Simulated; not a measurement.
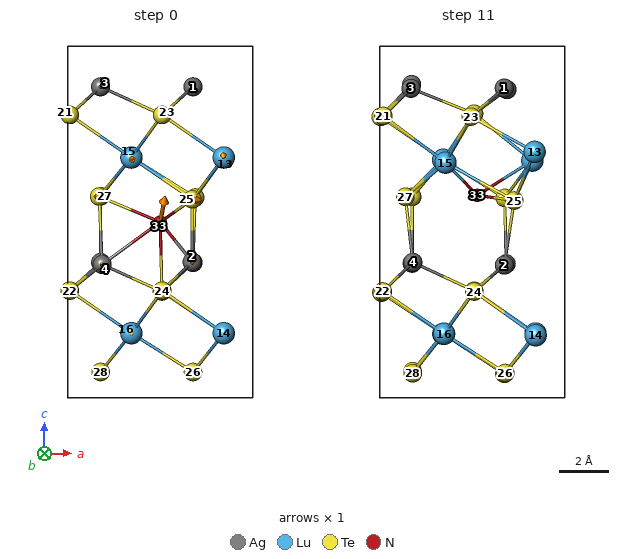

The structure of a defect cell of composition Lu₈Ag₈Te₁₆N before (left) and after (right) a relaxation, at one scale. The orange arrows give the displacements, at their true length.

The picture is a ball-and-stick view of the cell of the calculation (origin shifted), seen along the b axis.

Atoms near the defect were shaken at random by about 0.05 Å in each direction, so part of the fall in energy undoes that.

The calculation used an electronic-structure code, DFT PBEsol, scalar-relativistic, plane waves, PAW. Settings: plane-wave cutoff 420 eV; k-point mesh 2 × 2 × 2; occupations gaussian; smearing width 0.02 eV; collinear spin; atoms relaxed in a fixed cell; force threshold 0.03 eV/Å; at most 40 steps.

### What changed between the two?

The run was cut off at its time limit before the relaxation converged, so the last structure is only a point on the way. The energy falls by 2.722 eV per cell of the calculation in 11 geometry steps. Largest force component: 1.4 eV/Å at the start, 0.88 eV/Å at the end. The largest move is that of the N atom, 1.38 Å along [1 −2 2]. By element the largest moves are N 1.38 Å, Te 0.42 Å, Lu 0.30 Å, Ag 0.20 Å. The cell doesn't change. Some distances before and after: Lu–N 3.504 → 2.098 Å, Ag–N 3.194 → 4.498 Å, N–Te 2.850 → 4.066 Å, Ag–N 2.947 → 3.945 Å. New near contacts form, among them: Lu–N (3.50 → 2.10 Å). Bond angles that change, for instance: Lu–Te–N 166.0° → 127.2°, Ag–Te–N 65.7° → 85.1°, Te–Lu–Te 93.2° → 74.5°.

The PBEsol relaxation behind this (33 atoms in its input) was stopped at its time limit after 40 min of wall time on 8 threads of Arm Neoverse V1, with a peak memory of 11 GiB. Command: `dft run input.yaml --threads 8 --pin off --max-ram 14336MiB --backend cpu --events-out ev --progress --plain --runs-dir out`. The host was shared, so the time is rough. The program was a development build.
